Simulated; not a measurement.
# BaTiO3: a changed input and its effect

System: BaTiO3 (Pm-3m, 5 atoms in the cell).
Method of the first run: DFT PBEsol, scalar-relativistic, plane waves, PAW, no spin polarisation.

The structure derives from an entry of the Crystallography Open Database. Text and figures count atoms from 1; the logs count them from 0 in places.

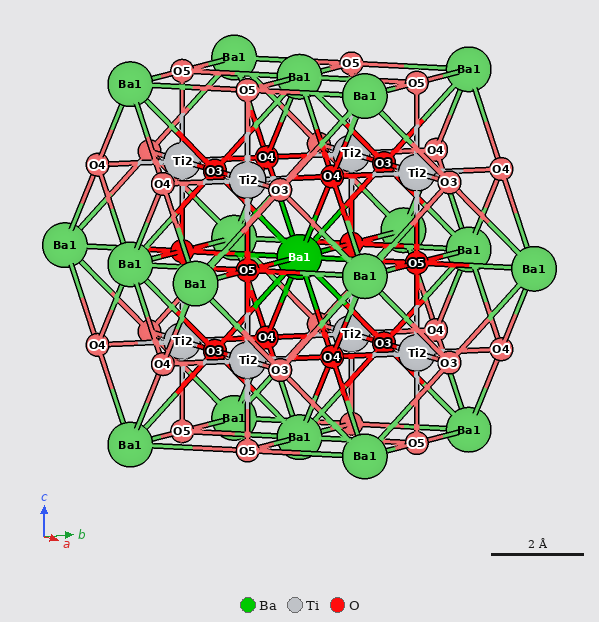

Fig. 1: The input geometry (ball-and-stick view of the cell of the calculation, seen slightly off an axis; neighbours outside the cell are drawn fainter; atoms are numbered from 1 in the order of the input).

Input file, the first run:
```yaml
crystal:
  lattice:
    - [3.9698680885, 0.0, 0.0]
    - [0.0, 3.9698680885, 0.0]
    - [0.0, 0.0, 3.9698680885]
  atoms:
    - { symbol: Ba, position: [0.5, 0.5, 0.5] }
    - { symbol: Ti, position: [0.0, 0.0, 0.0] }
    - { symbol: O, position: [0.5, 0.0, 0.0] }
    - { symbol: O, position: [0.0, 0.5, 0.0] }
    - { symbol: O, position: [0.0, 0.0, 0.5] }
basis:
  ecutwfc: 420
kpoints:
  mp_grid: { grid: [4, 4, 4] }
  band_path:
    path: [[0.0, 0.0, 0.0], [0.0, 0.5, 0.0], [0.5, 0.5, 0.0], [0.5, 0.5, 0.5]]
    npoints: 1
hamiltonian:
  xc: pbesol
scf:
  occupations: { method: gaussian, width: 0.02 }
  n_extra_bands: 5
output:
  forces: true
  stress: true
  eigenvalues: true
```

Launched with:
```bash
dft run input.yaml --threads 2 --pin off --max-ram 5120MiB --backend cpu --events-out ev --progress --plain --runs-dir out
```

Hardware: 2 threads of Intel Xeon (Granite Rapids), 64 GiB of memory available, shared host.

Output, shortened to warnings, some set-up lines, iterations and results (the first run):
```
Basis set: ecut = 420 eV, 1237 PW (Γ), exchange–correlation on 54×54×54 points (8 copies of the dense FFT grid, shifted against one another)
Symmetry: 48 space group operations
k-points: 10 of 64
Initial density: superposition of atomic densities (neutral atoms: chi_scale 0, normalization atom), corrected by the library's trained network
[...]
SCF iter   1: F=—  HF=-10027.475898 eV  |F-HF|=—  |Δ(HF+E_count)|=         —  Δρ=1.62e-2  dr2=1.37e-1  ethr=1.77e-3  ⟨swp⟩=6.5  Hψ=1260  notcnv=0
SCF iter   2: F=—  HF=-10027.446227 eV  |F-HF|=—  |Δ(HF+E_count)|=   2.97e-2  Δρ=3.97e-3  dr2=1.13e-2  ethr=3.43e-4  ⟨swp⟩=2.2  Hψ=452  notcnv=0  defer=9
SCF iter   3: F=—  HF=-10027.444956 eV  |F-HF|=—  |Δ(HF+E_count)|=   1.27e-3  Δρ=1.33e-3  dr2=1.20e-3  ethr=2.82e-5  ⟨swp⟩=2.0  Hψ=377  notcnv=0  defer=10
SCF iter   4: F=—  HF=-10027.444829 eV  |F-HF|=—  |Δ(HF+E_count)|=   1.27e-4  Δρ=1.61e-4  dr2=1.17e-5  ethr=3.01e-6  ⟨swp⟩=2.0  Hψ=436  notcnv=0  defer=10
SCF iter   5: F=—  HF=-10027.445094 eV  |F-HF|=—  |Δ(HF+E_count)|=   2.65e-4  Δρ=4.35e-5  dr2=8.16e-7  ethr=2.92e-8  ⟨swp⟩=2.0  Hψ=440  notcnv=0  defer=10
SCF iter   6: F=-10027.445094 eV  HF=-10027.445094 eV  |F-HF|=5.11e-9  |Δ(HF+E_count)|=  2.58e-10  Δρ=7.34e-6  dr2=3.01e-8  ethr=2.50e-10  ⟨swp⟩=9.5  Hψ=1326  notcnv=0
SCF 1 converged in 6 iterations: F = -10027.445094 eV  dr2 = 3.01e-8
NSCF: frozen V_eff on 4 k-points
SCF converged after 6 iterations
Free energy (F): -10027.445094 eV
Harris-Foulkes:  -10027.445094 eV  (|F-HF|=5.11e-9)
Internal energy: -10027.445094 eV  (E = F + TS)
E sigma→0 (E₀):  -10027.445094 eV
Fermi energy:    11.412599 eV
--- Per-component energies (eV) ---
  E_band       = -129.686505
  E_kinetic    = 969.263074
  E_local      = -2060.258926  (includes V_loc(G=0)·N_el)
  E_nonlocal   = 206.914985
  E_hartree    = 803.892481
  E_xc         = -486.764953
  E_vxc        = -543.790245  (∫ρ·V_xc dr)
  E_paw        = -6616.837872  (= ΣΔE_a)
  E_vpaw       = -309.612911  (= ΣTr[D̂ρ^β])
  E_aug_tail   = 0.007474  (compensation charges beyond the density's cutoff)
  E_ewald      = -2844.058039
  E_core_change = 0.396681  (= ΣΔE_core)
  E_smearing   = -0.000000  (= −TS)
  E_closure    = -0.000000  (closes the sum)
  Σ components = -10027.445094   (vs F -10027.445094, Δ=0.00e0)
--- Forces (eV/Å), atoms counted from 1 ---
  atom   1  Ba     0.00000000     0.00000000     0.00000000
  atom   2  Ti    -0.00000000     0.00000000     0.00000000
  atom   3  O      0.00000000    -0.00000000    -0.00000000
  atom   4  O      0.00000000     0.00000000    -0.00000000
  atom   5  O      0.00000000     0.00000000     0.00000000
  max |Σ_I F_I| component: 2.42e-29 eV/Å
--- Stress (GPa, compression-positive) ---
        0.041867       0.000000       0.000000
        0.000000       0.041867      -0.000000
        0.000000       0.000000       0.041867
  P = ⅓ Tr σ = 0.0419 GPa (0.419 kbar)
```

The input of the second run differs as follows (lines with − go, lines with + come):
```diff
-  mp_grid: { grid: [4, 4, 4] }
-  band_path:
-    path: [[0.0, 0.0, 0.0], [0.0, 0.5, 0.0], [0.5, 0.5, 0.0], [0.5, 0.5, 0.5]]
-    npoints: 1
+  mp_grid: { grid: [8, 8, 8] }
+  band_path: { path: [VBM, CBM], npoints: 2 }
-  n_extra_bands: 5
```

Predict how the results change.

The free energy of the second run is 3.5 meV per atom lower, which comes mainly from the change of mesh; a solver setting shouldn't move a converged energy. The number of SCF iterations is the same. The irreducible k-points go from 10 to 35.

Output, shortened to warnings, some set-up lines, iterations and results (the second run):
```
Basis set: ecut = 420 eV, 1237 PW (Γ), exchange–correlation on 54×54×54 points (8 copies of the dense FFT grid, shifted against one another)
Symmetry: 48 space group operations
k-points: 35 of 512
Initial density: superposition of atomic densities (neutral atoms: chi_scale 0, normalization atom), corrected by the library's trained network
[...]
SCF iter   1: F=—  HF=-10027.495771 eV  |F-HF|=—  |Δ(HF+E_count)|=         —  Δρ=1.69e-2  dr2=1.54e-1  ethr=1.77e-3  ⟨swp⟩=6.4  Hψ=4417  notcnv=0
SCF iter   2: F=—  HF=-10027.464188 eV  |F-HF|=—  |Δ(HF+E_count)|=   3.16e-2  Δρ=4.44e-3  dr2=1.46e-2  ethr=3.85e-4  ⟨swp⟩=2.3  Hψ=1588  notcnv=0  defer=34
SCF iter   3: F=—  HF=-10027.462485 eV  |F-HF|=—  |Δ(HF+E_count)|=   1.70e-3  Δρ=1.47e-3  dr2=1.65e-3  ethr=3.64e-5  ⟨swp⟩=2.1  Hψ=1305  notcnv=0  defer=35
SCF iter   4: F=—  HF=-10027.462266 eV  |F-HF|=—  |Δ(HF+E_count)|=   2.19e-4  Δρ=1.68e-4  dr2=1.46e-5  ethr=4.12e-6  ⟨swp⟩=2.0  Hψ=1591  notcnv=0  defer=35
SCF iter   5: F=—  HF=-10027.462521 eV  |F-HF|=—  |Δ(HF+E_count)|=   2.55e-4  Δρ=3.73e-5  dr2=6.83e-7  ethr=3.64e-8  ⟨swp⟩=2.1  Hψ=1534  notcnv=0  defer=35
SCF iter   6: F=-10027.462521 eV  HF=-10027.462521 eV  |F-HF|=1.74e-9  |Δ(HF+E_count)|=   3.31e-8  Δρ=6.91e-6  dr2=2.25e-8  ethr=2.50e-10  ⟨swp⟩=10.1  Hψ=4805  notcnv=0
SCF 1 converged in 6 iterations: F = -10027.462521 eV  dr2 = 2.25e-8
NSCF: frozen V_eff on 20 k-points
NSCF: frozen V_eff on 20 k-points
NSCF: frozen V_eff on 20 k-points
NSCF: frozen V_eff on 20 k-points
NSCF: frozen V_eff on 4 k-points
NSCF: frozen V_eff on 6 k-points
NSCF: frozen V_eff on 6 k-points
NSCF: frozen V_eff on 6 k-points
NSCF: frozen V_eff on 6 k-points
NSCF: frozen V_eff on 3 k-points
NSCF: frozen V_eff on 3 k-points
SCF converged after 6 iterations
Free energy (F): -10027.462521 eV
Harris-Foulkes:  -10027.462521 eV  (|F-HF|=1.74e-9)
Internal energy: -10027.462521 eV  (E = F + TS)
E sigma→0 (E₀):  -10027.462521 eV
Fermi energy:    11.417247 eV
--- Per-component energies (eV) ---
  E_band       = -129.614317
  E_kinetic    = 969.251453
  E_local      = -2060.392607  (includes V_loc(G=0)·N_el)
  E_nonlocal   = 206.951776
  E_hartree    = 804.000639
  E_xc         = -486.769341
  E_vxc        = -543.796073  (∫ρ·V_xc dr)
  E_paw        = -6616.850555  (= ΣΔE_a)
  E_vpaw       = -309.642977  (= ΣTr[D̂ρ^β])
  E_aug_tail   = 0.007472  (compensation charges beyond the density's cutoff)
  E_ewald      = -2844.058039
  E_core_change = 0.396681  (= ΣΔE_core)
  E_smearing   = -0.000000  (= −TS)
  E_closure    = 0.000000  (closes the sum)
  Σ components = -10027.462521   (vs F -10027.462521, Δ=0.00e0)
--- Forces (eV/Å), atoms counted from 1 ---
  atom   1  Ba     0.00000000     0.00000000     0.00000000
  atom   2  Ti     0.00000000     0.00000000    -0.00000000
  atom   3  O      0.00000000    -0.00000000     0.00000000
  atom   4  O      0.00000000     0.00000000     0.00000000
  atom   5  O      0.00000000     0.00000000     0.00000000
  max |Σ_I F_I| component: 2.09e-29 eV/Å
--- Stress (GPa, compression-positive) ---
       -0.005371       0.000000      -0.000000
        0.000000      -0.005371       0.000000
        0.000000       0.000000      -0.005371
  P = ⅓ Tr σ = -0.0054 GPa (-0.054 kbar)
```

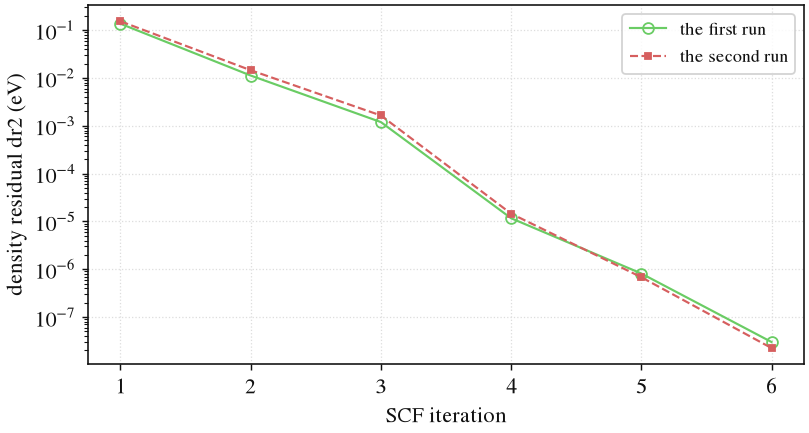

Fig. 2: Convergence of the two runs: density residual dr2 against the SCF iteration. The first run takes 6 iterations in all, and the second run takes 6.

The two runs side by side:

| quantity | the first run | the second run |
| --- | --- | --- |
| outcome | converged | converged |
| free energy per atom (eV) | −2005.4890 | −2005.4925 |
| gap on the mesh (eV) | 1.80 | 1.82 |
| pressure (GPa) | 0.04 | −0.01 |
| largest force (eV/Å) | 0.000 | 0.000 |
| SCF iterations | 6 | 6 |
| irreducible k-points | 10 | 35 |
| plane waves at Γ | 1237 | 1237 |
| wall time (shared host) | 0.65 s | 2.2 s |
